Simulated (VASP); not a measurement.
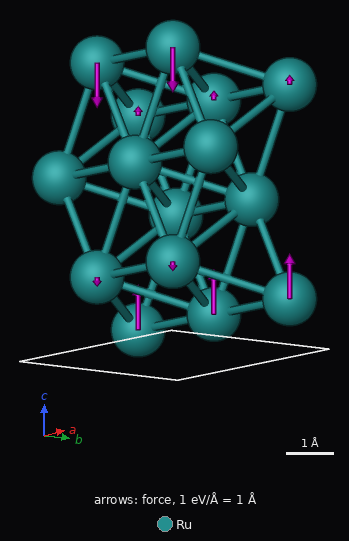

Starting geometry of a slab of composition Ru with the computed forces as purple arrows. Style: ball-and-stick. Shown: the 2 × 1 repeat of the cell, outlined in the plane, without the vacuum, from a free direction.

The run lets the atoms move in a fixed cell.

Computed with Kohn-Sham DFT of a periodic cell, PBE, VASP PAW PBE potentials, recommended (VASP).

Input file:
```
SYSTEM = Ru
  PREC = Accurate
  ENCUT = 520
  EDIFF = 1E-6
  ISMEAR = 1
  SIGMA = 0.1
  LREAL = .False.
  LASPH = .True.
  NELM = 80
  ALGO = Normal
  ISIF = 2
  LWAVE = .False.
  LCHARG = .False.
  LDIPOL = .True.
  IDIPOL = 3
  DIPOL = 0.5 0.5 0.500
  GGA = PE
  IBRION = 2
  NSW = 80
  EDIFFG = -0.02
  KPAR = 4
```

Command:
```bash
cat potpaw_PBE.64/Ru_pv/POTCAR > POTCAR
mpirun -np 4 vasp_std > vasp.out
```

### Is this structure relaxed? If not, where do the atoms go?

It isn't relaxed: the largest force vector, on Ru atoms, is 1.01 eV/Å. The atoms end up moving mostly along the starting forces (cosine between the two patterns 0.98). After 7 geometry steps the energy has fallen by 0.138 eV per cell of the calculation. Largest force component: 1 eV/Å at the start, 0.0065 eV/Å at the end. The largest moves relative to the structure's centre, 0.14 Å, are those of Ru atoms. The lattice vectors keep their values. Near-neighbour distances that change, for instance: Ru–Ru 2.718 → 2.619 Å, Ru–Ru 2.662 → 2.622 Å, Ru–Ru 2.662 → 2.681 Å, Ru–Ru 2.662 → 2.650 Å.

The PBE relaxation behind this (6 atoms in its input) took 7.7 min of wall time on 4 MPI ranks of AMD EPYC 9R45 (Zen 5). The host was shared with other jobs, which can slow a run.
